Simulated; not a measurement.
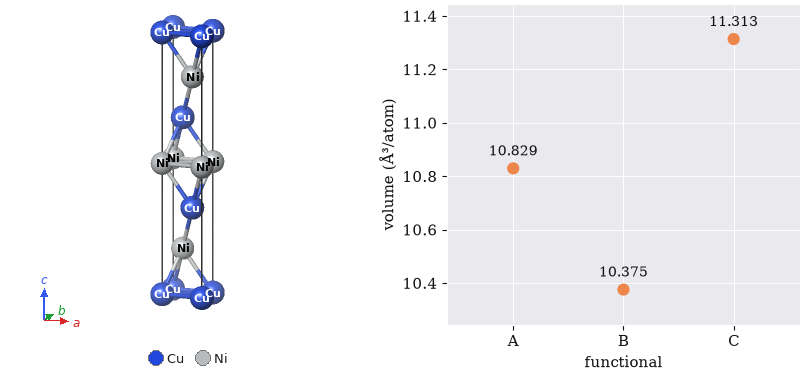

The figure shows the volume by functional for CuNi, space group R-3m (No. 166). The labels are replaced by letters. In alphabetical order the cases are: LDA; PBE; PBE+D3(BJ). The conventional cell is drawn beside the plot.

The cell holds 2 atoms.

How it was computed, with an electronic-structure code: volume and cell lengths of one structure relaxed by several density functionals; plane waves with PAW datasets, Γ-centred k mesh. All runs: no spin polarisation.

```csv
setting,value
occupations,Gaussian
smearing width,0.1 eV
```

The space group named is that of the starting cell.

Question: Which letter stands for which functional?

Answer: A: PBE+D3(BJ) (10.8 Å³/atom); B: LDA (10.4 Å³/atom); C: PBE (11.3 Å³/atom).

Keep in mind: no spin polarisation, a magnetic state may lie lower.

Timing: 3 of the runs behind this (inputs of 2 atoms) took 2.4 to 2.9 min of wall time each, on one thread of Arm Neoverse V1. The hosts were shared, so the times are rough. The program was a development build.
